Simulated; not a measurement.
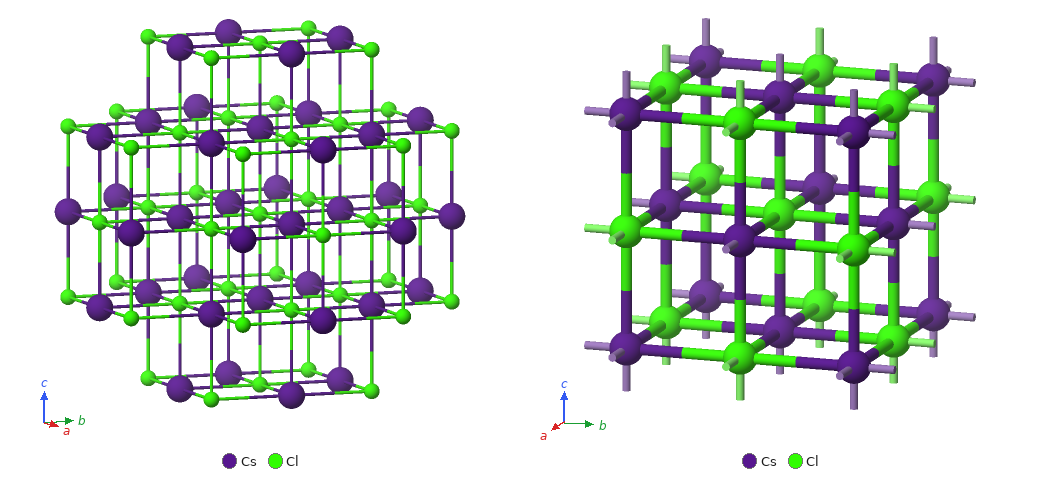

Left: the structure. Right: its underlying net. Nodes are coloured by element. Short stubs are edges that leave the cut-out.

CsCl (space group Fm-3m, No. 225). Coordinates: a calculation's input that goes back to an entry of the Crystallography Open Database (an earlier step may have relaxed or displaced it).

Bonds are taken as Cl–Cs below 3.9 Å. Atoms with one bond or none are removed and atoms with two bonds are replaced by edges, until no such atom is left.

The result is a uninodal 6-connected, three-periodic net: Cs and Cl are 6-connected nodes. It is the pcu net, known from NaCl, ReO3 and the B-X framework of perovskite. It is a single net, without interpenetration.

```json
{"node": "Cs and Cl", "links": "6", "point symbol": "4¹²·6³", "coordination sequence": "6 18 38 66"}
```

The PBEsol single point behind this (2 atoms in its input) took 1 s on one thread (processor not recorded). The program was a development build.
